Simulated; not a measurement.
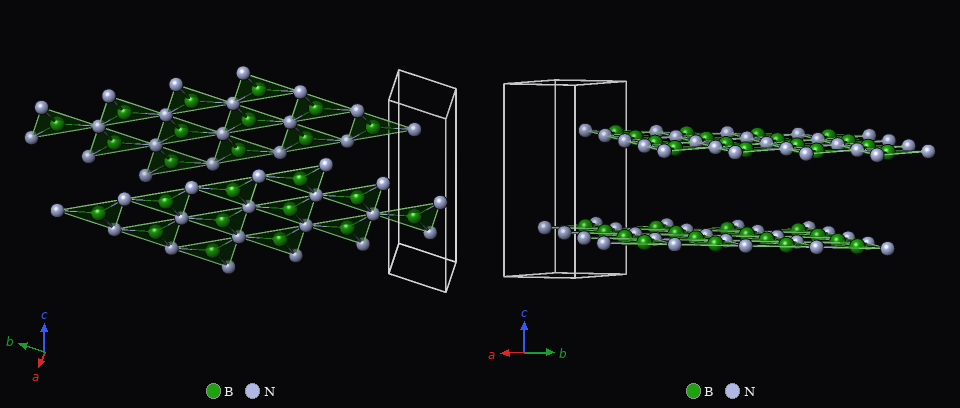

Polyhedra are drawn about B (bonds: B–N below 1.6 Å); other atoms are plain spheres. Two views of the same piece.

BN (space group P6_3/mmc, No. 194). Coordinates: the geometry relaxed with the program, DFT PBE+D3(BJ), scalar-relativistic, plane waves, PAW.

> What figure surrounds each B atom, and what does it share with the other drawn polyhedra?

B: BN3 triangle, sharing corners with six neighbours.

> What is the connectivity of the polyhedra: isolated, groups, chains, layers or framework?

They form layers of corner-sharing triangles parallel to (001).

> How far apart are the centres of linked polyhedra?

Centre to centre across a shared corner: 2.51 Å.

Cost: a run of the PBE+D3(BJ) cell relaxation behind this (4 atoms in its input) needed 2.4 s of wall time on 4 threads of Arm Neoverse V2, with a peak memory of 0.31 GiB. The host was shared, and the program was a development build.
